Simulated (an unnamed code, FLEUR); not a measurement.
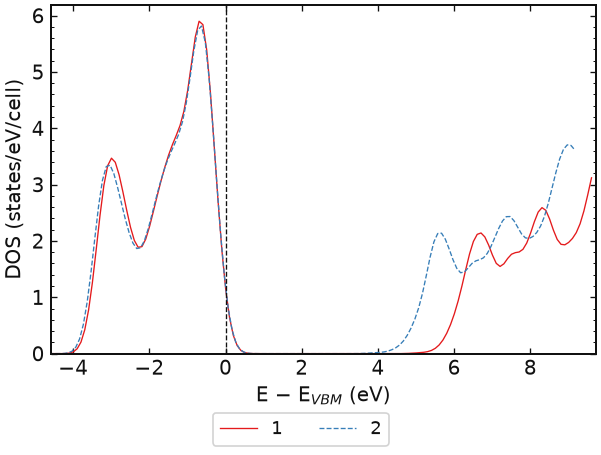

Total densities of states of CdI2-type MgBr₂, space group P-3m1, 3 atoms in the cell (a = 3.810 Å, c = 6.260 Å (hexagonal axes)), by two methods on the same cell. The DOS curves are built from the levels of the k mesh with Gaussians 0.55 eV wide, which also blur the band edges; ripples of that width can come from the mesh. Each is counted from its own valence-band top.

> Which curve is which? The methods: r2SCAN (unnamed-code LAPW), LDA (FLEUR).

1 is r2SCAN (unnamed-code LAPW); 2 is LDA (FLEUR). r2SCAN (unnamed-code LAPW) gives a gap of 5.12 eV and LDA (FLEUR) gives a gap of 3.94 eV.

Settings. r2SCAN (unnamed-code LAPW): all-electron LAPW, no spin polarisation, no spin-orbit coupling, 8×8×5 k mesh, Fermi-Dirac smearing of 0.05 eV (unnamed code). LDA (FLEUR): all-electron, no spin polarisation, no spin-orbit coupling, 8×8×5 k mesh, Fermi-Dirac smearing of 0.05 eV (FLEUR MaX-R8.1 (later development tree)).

Gaps are the smallest over all k points computed. The two runs differ in program as well. The cell's inner coordinates are idealised or old. Spin-orbit coupling is left out, which matters for Br. LDA, GGA and most meta-GGA functionals understate gaps.

Wall times with 3 atoms in the input: r2SCAN band structure in the unnamed code, 6.6 s on 2 threads of Intel Xeon 6975P-C (Granite Rapids). The hosts were shared with other jobs. The unnamed code was a development build.
